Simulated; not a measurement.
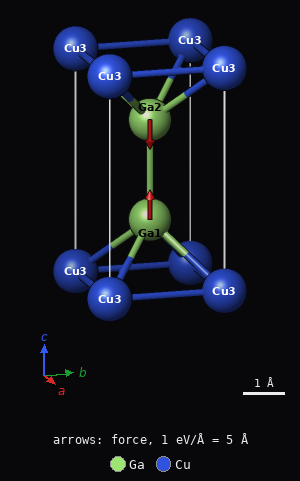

Starting geometry of a crystal of Ga$_{2}$Cu (set up in P4/mmm) with the computed forces as red arrows. Style: ball-and-stick. Shown: the cell of the calculation, slightly off an axis.

Method: DFT PBE, scalar-relativistic, plane waves, PAW. Set-up: plane-wave cutoff 420 eV; k-point mesh 16 × 16 × 8; occupations gaussian; smearing width 0.1 eV; no spin polarisation; cell and atoms relaxed; force threshold 0.01 eV/Å; at most 80 steps.

**What follows when this structure is relaxed?**

It isn't relaxed: the largest force vector, on Ga atoms, is 0.15 eV/Å. The atoms end up moving mostly along the starting forces (cosine between the two patterns 1.00). Over 4 accepted moves (5 points after the start) the energy falls by 13.2 meV per atom. Largest force component: 0.15 eV/Å at the start, 0.00034 eV/Å at the end. Pressure: 0.39 GPa at the start and 0.00 GPa at the end. The SCF was repeated once at an unchanged geometry on a basis and grid sized afresh for the cell, which shifted the energy by 0.1 meV per atom at most. The largest moves relative to the cell, 0.042 Å, are those of Ga1 and Ga2. Ga2 goes along −c. Cu stays in place. The volume changes by −1.0 %, with a = b 2.933 → 2.861 Å (−2.5 %), c 5.620 → 5.849 Å (+4.1 %). Some distances before and after: Cu3–Cu3 2.933 → 2.861 Å, Ga1–Cu3 2.589 → 2.614 Å, Ga1–Ga2 2.520 → 2.539 Å. Among the angles between lasting bonds that change: Cu3–Ga1–Cu3 106.4° → 101.4°, Cu3–Ga1–Cu3 69.0° → 66.4°, Ga2–Ga1–Cu3 126.8° → 129.3°. The space group stays P4/mmm (No. 123). The run took 40 s on 1 thread of AMD EPYC 9R45 96-Core Processor (Zen 5), with other jobs on the host, peak memory 0.58 GiB.
